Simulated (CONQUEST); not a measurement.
# Pt: converge calculation

- system: Pt (2 atoms in the cell)
- method: Kohn-Sham DFT of a periodic cell, LDA, PseudoDojo NC LDA, no spin polarisation (CONQUEST 1.3)

The structure derives from an entry of the Crystallography Open Database. It belongs to a series of runs on one base structure; here: scf_tolerance = 1e-07.

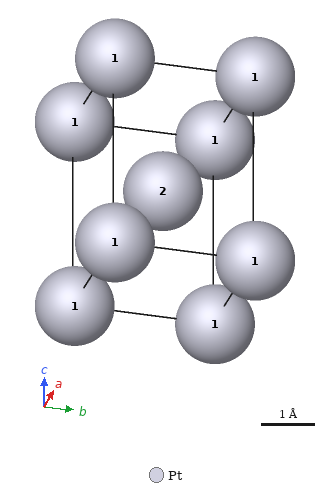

Figure 1. The structure as given in the input (spheres-only view of the cell of the calculation, seen at an oblique angle; atoms are numbered from 1 in the order of the input).

Summary

| quantity | value |
| --- | --- |
| outcome | converged |
| space group (tolerance 0.01 Å) | P2₁/m (11) |
| electrons treated | 36 |
| free energy | −7111.3408 eV |
| Fermi energy of the self-consistent step | −4.976 eV |
| gap on the k-point mesh | none (metallic) |
| pressure | 3.45 GPa |
| largest force (length of the vector) | 0.283 eV/Å |
| hardware | 1 thread of Intel Xeon (Granite Rapids), 16 GiB of memory available, shared host |
| wall time | 18 s |
| peak memory | 0.37 GiB |

Points of doubt noted for this run: small atomic basis. Spin–orbit coupling is left out, which matters for Pt.

Input file
```
IO.Title Pt
IO.Coordinates coords.dat
IO.FractionalAtomicCoords T
IO.Iprint 2
IO.Iprint_init 1
General.NumberOfSpecies 1
General.PseudopotentialType hamann
AtomMove.TypeOfRun static
AtomMove.FullStress T
Grid.GridCutoff 120
DM.SolutionMethod diagon
Diag.MPMesh T
Diag.GammaCentred T
Diag.MPMeshX 7
Diag.MPMeshY 7
Diag.MPMeshZ 5
Diag.kT 0.00183747
minE.SCTolerance 1e-07
SC.MaxIters 100
IO.AtomChargeOutput T
%block ChemicalSpeciesLabel
1 195.080 Pt
%endblock
```

Launch command:
```bash
OMP_NUM_THREADS=1 Conquest
```

What the program printed
```
Simulation cell dimensions:     5.2405 a0 x     5.2405 a0 x     7.4111 a0

      Atomic coordinates (a0)
         Atom         X         Y         Z  Species
            1    0.0195    0.0651    7.3813        1
            2    2.6160    2.6178    3.6844        1

         Monkhorst-Pack mesh:   7 x   7 x   5 gamma-centred
        This calculation includes non-local pseudopotentials,
         with a maximum core radius of      7.20632768

    Job title: Pt
    Job to be run: static calculation

    Ground state search:
      Support functions represented with PAO basis
      1:1 PAO to SF mapping
      Non-spin-polarised electrons
      Solving for the K matrix using diagonalisation
      Using Fermi-Dirac smearing

    Integration grid size:     32 x   32 x   40

    Integration grid spacing:  0.164 a0 x 0.164 a0 x 0.185 a0

    Number of species:  1
    --------------------------------------------------------
    |   #  mass (au)  Charge (e)  SF Rad (a0)  NSF  Label  |
    --------------------------------------------------------
    |   1    195.080      18.000        7.411   13  Pt     |
    --------------------------------------------------------
          SCF tolerance:                 0.00000010
          SCF iterations:               100

    LibXC version:  6. 2. 2
    Using the LDA functional Slater exchange
    Using the LDA functional Perdew & Wang

           radial cut-off to be used is taken to be max PAO cut-off radius for this species:    7.206328

           greatest ang. mom. for making density from PAOs:  2
    Minimum blocs/proc is      640. Maximum blocs/proc is      640
    set_atom_dens: In set_atomic_density, electrons :      36.000000000000
 matrix_size & matrix_size_padH =           26          26

    Screened ion int: energy:    -202.590165605615 Ha

    new_SC_potl: Starting.  Tolerance:  0.10000E-06

    PulayMixSC: Starting Pulay mixing, A_up =  0.500 A_dn =  0.500
    PulayMixSC: Spin non-polarised calculation.
          Harris-Foulkes Energy            :      -261.356388239576120 Ha
          GroundState Energy (E-(1/2)TS)   :      -261.356871807900461 Ha
          Free Energy (E-TS)               :      -261.357355376224803 Ha
          DFT Total Energy                 :      -261.324864088501158 Ha
          Total number of electrons        :        36.000000000000256
    PulayMixSC: Pulay iteration     1 residual:              0.28704E-02
          Harris-Foulkes Energy            :      -261.336991532595221 Ha
          GroundState Energy (E-(1/2)TS)   :      -261.337539371503453 Ha
          Free Energy (E-TS)               :      -261.338087210411686 Ha
          DFT Total Energy                 :      -261.335363390133182 Ha
          Total number of electrons        :        36.000010857568469
    PulayMixSC: Pulay iteration     2 residual:              0.82540E-03
          Harris-Foulkes Energy            :      -261.335840666196759 Ha
          GroundState Energy (E-(1/2)TS)   :      -261.336408907748137 Ha
          Free Energy (E-TS)               :      -261.336977149299457 Ha
          DFT Total Energy                 :      -261.335816012343798 Ha
          Total number of electrons        :        36.000020394180332
    PulayMixSC: Pulay iteration     3 residual:              0.17400E-03
          Harris-Foulkes Energy            :      -261.335813335817306 Ha
          GroundState Energy (E-(1/2)TS)   :      -261.336384067468316 Ha
          Free Energy (E-TS)               :      -261.336954799119326 Ha
          DFT Total Energy                 :      -261.335813001679412 Ha
          Total number of electrons        :        36.000024375220171
    PulayMixSC: Pulay iteration     4 residual:              0.10534E-04
          Harris-Foulkes Energy            :      -261.335813993735428 Ha
          GroundState Energy (E-(1/2)TS)   :      -261.336384316971532 Ha
          Free Energy (E-TS)               :      -261.336954640207637 Ha
          DFT Total Energy                 :      -261.335813793019952 Ha
          Total number of electrons        :        36.000024204347596
    PulayMixSC: Pulay iteration     5 residual:              0.45697E-05
          Harris-Foulkes Energy            :      -261.335813716036341 Ha
          GroundState Energy (E-(1/2)TS)   :      -261.336384031644968 Ha
          Free Energy (E-TS)               :      -261.336954347253595 Ha
          DFT Total Energy                 :      -261.335813546054055 Ha
          Total number of electrons        :        36.000024208178999
    PulayMixSC: Pulay iteration     6 residual:              0.40992E-05
          Harris-Foulkes Energy            :      -261.335814130639960 Ha
          GroundState Energy (E-(1/2)TS)   :      -261.336384428366046 Ha
          Free Energy (E-TS)               :      -261.336954726092131 Ha
          DFT Total Energy                 :      -261.335814130590961 Ha
          Total number of electrons        :        36.000023585439706
    PulayMixSC: Pulay iteration     7 residual:              0.24488E-06
          Harris-Foulkes Energy            :      -261.335814207719125 Ha
          GroundState Energy (E-(1/2)TS)   :      -261.336384509424988 Ha
          Free Energy (E-TS)               :      -261.336954811130795 Ha
          DFT Total Energy                 :      -261.335814207715430 Ha
          Total number of electrons        :        36.000024237322364
    PulayMixSC: Pulay iteration     8 residual:              0.64215E-07
    PulayMixSC: Reached SCF tolerance of  0.64215E-07 after      8 iterations
      | Number of electrons      =        36.000024
      |* band energy as 2Tr[K.H] =       -47.092594431009694 Ha
      |  screened ion-ion energy =      -202.590165605615027 Ha
      |  Ha correction           =         1.507064362504073 Ha
      |  XC correction           =       -13.160118477931764 Ha
      | GS Energy as E-(1/2)TS   =      -261.336384509424988 Ha
      | Free Energy as E-TS      =      -261.336954811130795 Ha
      |* Harris-Foulkes energy   =      -261.335814207719125 Ha
      |* DFT total energy        =      -261.335814207715430 Ha
      |  estimated accuracy      =        -0.000000000003695 Ha

    force: Forces on atoms (Ha/a0)
    force:  Atom   X              Y              Z
    force:     1  -0.0018623074  -0.0047950713   0.0019743801
    force:     2   0.0017260890   0.0047473555  -0.0011093743

    force: Maximum force :        0.00479507(Ha/a0) on atom         1 in y direction
    force: Force Residual:        0.00534353 Ha/a0
    force: Total stress:         -2.76159492    -0.06992197     0.00185128 GPa
                            -0.06992197    -2.73690853     0.02920501
                             0.00185128     0.02920501    -4.85518330
    force: Average pressure:      3.45122892 GPa

    force: Finished force
    get_E_and_F: Change in energy during last step of electronic optimisation: -0.77079E-07

    BIBLIOGRAPHY: Please consider citing the following references in the conquest.bib file

    CONQUEST:         Bowler2002pt, Miyazaki2004, Nakata2020
    Basis:            Bowler2019
    DM:               Bowler:2006xr
    Pseudopotentials: Hamann2013, Bowler2019
    XC references from LibXC:
      P. A. M. Dirac.,  Math. Proc. Cambridge Philos. Soc. 26, 376 (1930)
```

File coords.dat
```
    5.2404588045     0.0000000000     0.0000000000
    0.0000000000     5.2404588045     0.0000000000
    0.0000000000     0.0000000000     7.4111279156
2
  0.0037260000   0.0124180000  -0.0040230000 1 T T T
  0.4991920000   0.4995340000   0.4971490000 1 T T T
```

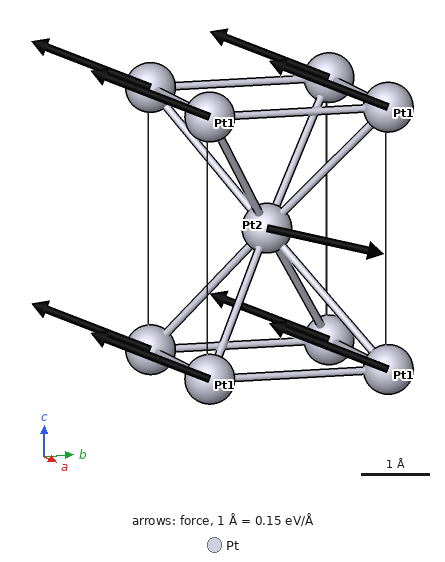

Figure 2. Forces on the atoms as black arrows (ball-and-stick view of the cell of the calculation, seen slightly off an axis; atoms are numbered from 1 in the order of the input). The largest act on Pt1 (0.28 eV/Å); Pt2 (0.27 eV/Å). The geometry is not a stationary point of this energy.
